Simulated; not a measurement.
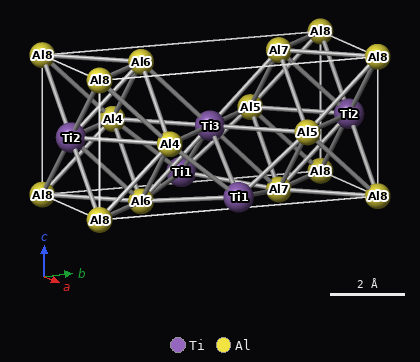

Figure 1. The structure (ball-and-stick view of the cell of the calculation, set on other vectors, seen slightly off an axis; atoms are numbered from 1 in the order of the input). An atom can appear more than once, as a periodic image.

**Two runs on Ti₃Al₅**

System: Ti₃Al₅ (Pmm2, 8 atoms in the cell).
Method of run 1: DFT PBEsol, scalar-relativistic, plane waves, PAW, no spin polarisation.

The structure derives from a Materials Project entry. Text and figures count atoms from 1; the logs count them from 0 in places.

The input, run 1:
```yaml
crystal:
  lattice:
    - [3.88329512, 0.0, 0.0]
    - [0.0, 3.88329512, 0.0]
    - [0.0, 0.0, 8.2968849545]
  atoms:
    - { symbol: Ti, position: [0.0, -0.0772539791, 0.5] }
    - { symbol: Ti, position: [0.5, 0.5, 0.0] }
    - { symbol: Ti, position: [0.5, 0.5, 0.5] }
    - { symbol: Al, position: [0.0, 0.5, 0.2523516175] }
    - { symbol: Al, position: [0.0, 0.5, 0.7476483825] }
    - { symbol: Al, position: [0.5, 0.0, 0.2523516175] }
    - { symbol: Al, position: [0.5, 0.0, 0.7476483825] }
    - { symbol: Al, position: [0.0, 0.0, 0.0] }
basis:
  ecutwfc: 420
kpoints:
  mp_grid: { grid: [10, 10, 6] }
hamiltonian:
  xc: pbesol
scf:
  occupations: { method: gaussian, width: 0.15 }
output:
  forces: true
  stress: true
  eigenvalues: true
```

Launched with:
```bash
dft run input.yaml --threads 2 --pin off --max-ram 5120MiB --backend cpu --events-out ev --progress --plain --runs-dir out
```

Hardware: 2 threads of Intel Xeon (Granite Rapids), 32 GiB of memory available, shared host.

Output, shortened to warnings, some set-up lines, iterations and results (run 1):
```
Basis set: ecut = 420 eV, 2483 PW (Γ), exchange–correlation on 54×54×120 points (8 copies of the dense FFT grid, shifted against one another)
Symmetry: 4 space group operations
k-points: 144 of 600 (time reversal used)
Initial density: superposition of atomic densities (neutral atoms: chi_scale 0, normalization atom), corrected by the library's trained network
[...]
SCF iter   1: F=—  HF=-10047.268559 eV  |F-HF|=—  |Δ(HF+E_count)|=         —  Δρ=1.40e-2  dr2=7.90e-1  ethr=1.77e-3  ⟨swp⟩=6.5  Hψ=22559  notcnv=0
SCF iter   2: F=—  HF=-10047.229006 eV  |F-HF|=—  |Δ(HF+E_count)|=   3.96e-2  Δρ=6.32e-3  dr2=1.86e-1  ethr=1.55e-3  ⟨swp⟩=2.0  Hψ=6437  notcnv=0  defer=31
SCF iter   3: F=—  HF=-10047.217489 eV  |F-HF|=—  |Δ(HF+E_count)|=   1.15e-2  Δρ=8.18e-4  dr2=1.14e-3  ethr=3.65e-4  ⟨swp⟩=2.0  Hψ=4979  notcnv=0  defer=31
SCF iter   4: F=—  HF=-10047.217334 eV  |F-HF|=—  |Δ(HF+E_count)|=   1.55e-4  Δρ=1.79e-4  dr2=1.55e-4  ethr=2.23e-6  ⟨swp⟩=2.0  Hψ=6067  notcnv=0  defer=31
SCF iter   5: F=—  HF=-10047.217315 eV  |F-HF|=—  |Δ(HF+E_count)|=   1.93e-5  Δρ=3.94e-5  dr2=3.89e-6  ethr=3.03e-7  ⟨swp⟩=2.3  Hψ=5843  notcnv=0  defer=31
SCF iter   6: F=—  HF=-10047.217298 eV  |F-HF|=—  |Δ(HF+E_count)|=   1.70e-5  Δρ=1.18e-5  dr2=2.65e-7  ethr=7.63e-9  ⟨swp⟩=2.0  Hψ=6556  notcnv=0  defer=218
SCF iter   7: F=-10047.217298 eV  HF=-10047.217298 eV  |F-HF|=6.63e-9  |Δ(HF+E_count)|=   5.14e-8  Δρ=2.49e-6  dr2=1.04e-8  ethr=1.96e-10  ⟨swp⟩=9.4  Hψ=19358  notcnv=0
SCF 1 converged in 7 iterations: F = -10047.217298 eV  dr2 = 1.04e-8
SCF converged after 7 iterations
Free energy (F): -10047.217298 eV
Harris-Foulkes:  -10047.217298 eV  (|F-HF|=6.63e-9)
Internal energy: -10047.151616 eV  (E = F + TS)
E sigma→0 (E₀):  -10047.184457 eV
Entropy (-TS):   -0.065682 eV (-8.210 meV/atom)
Fermi energy:    10.600919 eV
--- Per-component energies (eV) ---
  E_band       = -470.245771
  E_kinetic    = 942.086808
  E_local      = -3710.975355  (includes V_loc(G=0)·N_el)
  E_nonlocal   = 83.991717
  E_hartree    = 1632.075469
  E_xc         = -491.096260
  E_vxc        = -515.497026  (∫ρ·V_xc dr)
  E_paw        = -5344.498179  (= ΣΔE_a)
  E_vpaw       = -534.006809  (= ΣTr[D̂ρ^β])
  E_aug_tail   = 0.000341  (compensation charges beyond the density's cutoff)
  E_ewald      = -3159.250005
  E_core_change = 0.513848  (= ΣΔE_core)
  E_smearing   = -0.065682  (= −TS)
  E_closure    = -0.000000  (closes the sum)
  Σ components = -10047.217298   (vs F -10047.217298, Δ=0.00e0)
--- Forces (eV/Å), atoms counted from 1 ---
  atom   1  Ti     0.00000000     3.18688165     0.00000000
  atom   2  Ti     0.00000000    -0.22589998     0.00000000
  atom   3  Ti     0.00000000    -1.62934839     0.00000000
  atom   4  Al     0.00000000    -0.38878195    -0.25109246
  atom   5  Al     0.00000000    -0.38878195     0.25109246
  atom   6  Al    -0.00000000    -0.25934530    -0.00300341
  atom   7  Al     0.00000000    -0.25934530     0.00300341
  atom   8  Al     0.00000000    -0.03539459     0.00000000
  max |Σ_I F_I| component: 1.58e-5 eV/Å
--- Stress (GPa, compression-positive) ---
        1.620552       0.000000       0.000000
        0.000000       1.126535       0.000000
        0.000000       0.000000       0.989555
  P = ⅓ Tr σ = 1.2455 GPa (12.455 kbar)
```

For run 2 the input was changed thus:
```diff
-    - { symbol: Ti, position: [0.0, -0.0772539791, 0.5] }
+    - { symbol: Ti, position: [0.0, 0.0695285812, 0.5] }
```

What does this change do to the results?

With the same functional and potentials, run 2 lies 11.4 meV per atom lower. The pressure goes from 1.25 to 1.02 GPa. The largest force goes from 3.187 to 2.876 eV/Å. The number of SCF iterations is the same.

Output, shortened to warnings, some set-up lines, iterations and results (run 2):
```
Basis set: ecut = 420 eV, 2483 PW (Γ), exchange–correlation on 54×54×120 points (8 copies of the dense FFT grid, shifted against one another)
Symmetry: 4 space group operations
k-points: 144 of 600 (time reversal used)
Initial density: superposition of atomic densities (neutral atoms: chi_scale 0, normalization atom), corrected by the library's trained network
[...]
SCF iter   1: F=—  HF=-10047.358437 eV  |F-HF|=—  |Δ(HF+E_count)|=         —  Δρ=1.39e-2  dr2=7.71e-1  ethr=1.77e-3  ⟨swp⟩=6.5  Hψ=22573  notcnv=0
SCF iter   2: F=—  HF=-10047.319708 eV  |F-HF|=—  |Δ(HF+E_count)|=   3.87e-2  Δρ=6.24e-3  dr2=1.82e-1  ethr=1.51e-3  ⟨swp⟩=2.0  Hψ=6421  notcnv=0  defer=26
SCF iter   3: F=—  HF=-10047.308439 eV  |F-HF|=—  |Δ(HF+E_count)|=   1.13e-2  Δρ=8.06e-4  dr2=1.09e-3  ethr=3.57e-4  ⟨swp⟩=2.0  Hψ=4978  notcnv=0  defer=26
SCF iter   4: F=—  HF=-10047.308291 eV  |F-HF|=—  |Δ(HF+E_count)|=   1.48e-4  Δρ=1.77e-4  dr2=1.52e-4  ethr=2.15e-6  ⟨swp⟩=2.0  Hψ=6070  notcnv=0  defer=26
SCF iter   5: F=—  HF=-10047.308273 eV  |F-HF|=—  |Δ(HF+E_count)|=   1.75e-5  Δρ=4.03e-5  dr2=3.98e-6  ethr=2.98e-7  ⟨swp⟩=2.2  Hψ=5742  notcnv=0  defer=26
SCF iter   6: F=—  HF=-10047.308262 eV  |F-HF|=—  |Δ(HF+E_count)|=   1.13e-5  Δρ=1.27e-5  dr2=3.06e-7  ethr=7.80e-9  ⟨swp⟩=2.0  Hψ=6608  notcnv=0  defer=222
SCF iter   7: F=-10047.308262 eV  HF=-10047.308262 eV  |F-HF|=9.13e-9  |Δ(HF+E_count)|=   5.59e-8  Δρ=2.79e-6  dr2=1.29e-8  ethr=1.96e-10  ⟨swp⟩=9.4  Hψ=19530  notcnv=0
SCF 1 converged in 7 iterations: F = -10047.308262 eV  dr2 = 1.29e-8
SCF converged after 7 iterations
Free energy (F): -10047.308262 eV
Harris-Foulkes:  -10047.308262 eV  (|F-HF|=9.13e-9)
Internal energy: -10047.244073 eV  (E = F + TS)
E sigma→0 (E₀):  -10047.276167 eV
Entropy (-TS):   -0.064189 eV (-8.024 meV/atom)
Fermi energy:    10.599866 eV
--- Per-component energies (eV) ---
  E_band       = -470.366648
  E_kinetic    = 941.773665
  E_local      = -3705.215598  (includes V_loc(G=0)·N_el)
  E_nonlocal   = 83.838144
  E_hartree    = 1629.254071
  E_xc         = -491.050256
  E_vxc        = -515.436244  (∫ρ·V_xc dr)
  E_paw        = -5344.390151  (= ΣΔE_a)
  E_vpaw       = -533.839957  (= ΣTr[D̂ρ^β])
  E_aug_tail   = 0.000339  (compensation charges beyond the density's cutoff)
  E_ewald      = -3161.968134
  E_core_change = 0.513848  (= ΣΔE_core)
  E_smearing   = -0.064189  (= −TS)
  E_closure    = 0.000000  (closes the sum)
  Σ components = -10047.308262   (vs F -10047.308262, Δ=0.00e0)
--- Forces (eV/Å), atoms counted from 1 ---
  atom   1  Ti     0.00000000    -2.87638615     0.00000000
  atom   2  Ti     0.00000000     0.20500399     0.00000000
  atom   3  Ti     0.00000000     1.47599422     0.00000000
  atom   4  Al     0.00000000     0.34278921    -0.20137947
  atom   5  Al     0.00000000     0.34278921     0.20137947
  atom   6  Al     0.00000000     0.23822969    -0.00197343
  atom   7  Al     0.00000000     0.23822969     0.00197343
  atom   8  Al     0.00000000     0.03336402     0.00000000
  max |Σ_I F_I| component: 1.39e-5 eV/Å
--- Stress (GPa, compression-positive) ---
        1.338305       0.000000       0.000000
        0.000000       0.946975       0.000000
        0.000000       0.000000       0.770453
  P = ⅓ Tr σ = 1.0186 GPa (10.186 kbar)
```

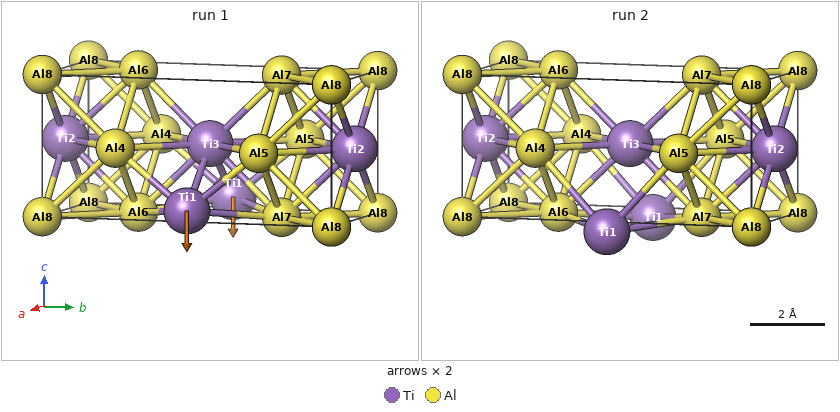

Figure 2. The two input geometries at one scale (ball-and-stick view of the cell of the calculation, set on other vectors, seen slightly off an axis). The orange arrows on the first give the shifts of the atoms relative to the cell, magnified 2 times. The atom that moves furthest is Ti1 (0.57 Å). Al stays in place. The cell doesn't change. Among the contacts that change: Ti1–Ti3 2.966 → 2.562 Å, Ti1–Al4 3.041 → 2.649 Å.

The two runs side by side:

| quantity | run 1 | run 2 |
| --- | --- | --- |
| outcome | converged | converged |
| free energy per atom (eV) | −1255.9022 | −1255.9135 |
| energy per atom, smearing taken to zero (eV) | −1255.8981 | −1255.9095 |
| gap on the mesh (eV) | 0.00 | 0.00 |
| pressure (GPa) | 1.25 | 1.02 |
| largest force (eV/Å) | 3.187 | 2.876 |
| SCF iterations | 7 | 7 |
| irreducible k-points | 144 | 144 |
| plane waves at Γ | 2483 | 2483 |
| wall time (shared host) | 13 s | 13 s |
